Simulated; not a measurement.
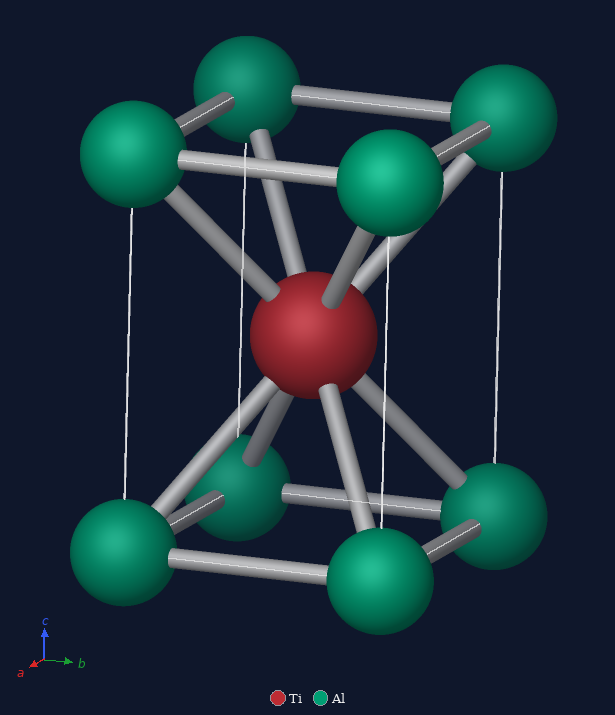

We look at a ball-and-stick model of the crystal slightly off an axis. The wireframe shows the conventional unit cell.

TiAl, space group P2/m (No. 10), a = 2.79 Å, b = 2.79 Å, c = 4.05 Å, α = 90.00°, β = 93.43°, γ = 90.00°.

The numbers come from an electronic-structure code, DFT PBEsol, scalar-relativistic, plane waves, PAW, using plane waves up to 420 eV, k-points about 0.13 Å⁻¹ apart, Gaussian smearing of 0.1 eV, no spin polarisation.

Classify it as metallic or gapped, with the value.

Answer. No gap: in this calculation bands cross the Fermi level.

Would the cell expand or shrink if it could?

Answer. The computed pressure is 0.4 GPa (compressed: it would expand). The stress isn't hydrostatic: its largest component is 7.1 GPa in size.

Provenance: a structure listed in the Materials Project. Later steps of the study changed the cell or its atoms. It went into a calculation with the program.

The PBEsol single point behind this (2 atoms in its input) took 36 s on one thread of Intel Xeon Platinum 8259CL (Skylake/Cascade Lake), with a peak memory of 0.75 GiB. The host was shared with other jobs. The program was a development build.
